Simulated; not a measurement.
```cif
data_structure
_symmetry_space_group_name_H-M 'P 1'
_symmetry_Int_Tables_number 1
_cell_length_a 3.6390
_cell_length_b 3.6390
_cell_length_c 5.8680
_cell_angle_alpha 90.000
_cell_angle_beta 90.000
_cell_angle_gamma 120.000
_cell_volume 67.30
loop_
_atom_site_label
_atom_site_type_symbol
_atom_site_fract_x
_atom_site_fract_y
_atom_site_fract_z
_atom_site_occupancy
Sn1 Sn 0.00000 0.00000 0.00000 1
S1 S 0.66667 0.33333 0.75000 1
S2 S 0.33333 0.66667 0.25000 1
```

Space group P-3m1.

Computed with Kohn-Sham DFT of a periodic cell, PBE0 with D3(BJ), built-in PAW.

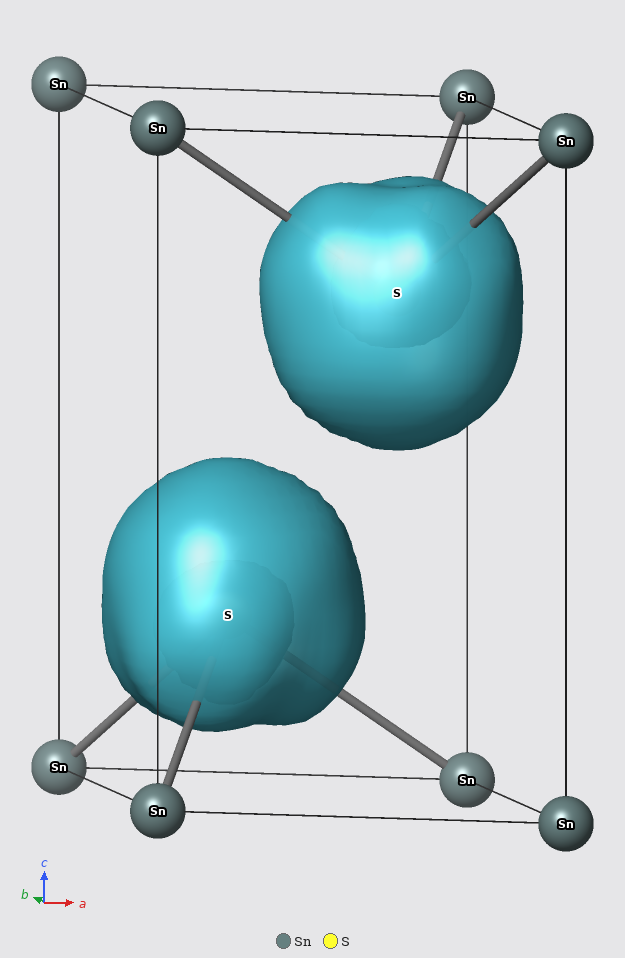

SnS2. Isosurface of the electron localisation function at 0.75 (cyan), seen slightly off an axis. Only the valence region is drawn (cores and ρ < 0.01 e/Å³ removed). Sticks mark near contacts.

> What do the ELF domains correspond to?

At this value the surface marks out two regions wrapped around S (the valence shell of each), counted in one cell of 3 atoms. Regions shared between cells count once.

Values along some short contacts:
Sn–S (2.56 Å): the ELF peaks at about 0.90 in the valence shell of S, 0.9 Å from its nucleus, and is about 0.60 at the midpoint.

> Metal or insulator at this level of theory?

It is gapped, with a Kohn–Sham gap of 3.1 eV at the computed k-points, an upper bound to the gap of this method.

Run time: the run behind this (3 atoms in its input) took 14 s on 2 threads of Arm Neoverse V2, with a peak memory of 0.98 GiB. Launch command: `dft run input.yaml --threads 2 --pin off --max-ram 5120MiB --backend cpu --events-out ev --progress --plain --runs-dir out`. The host was shared with other jobs. The program was a development build.
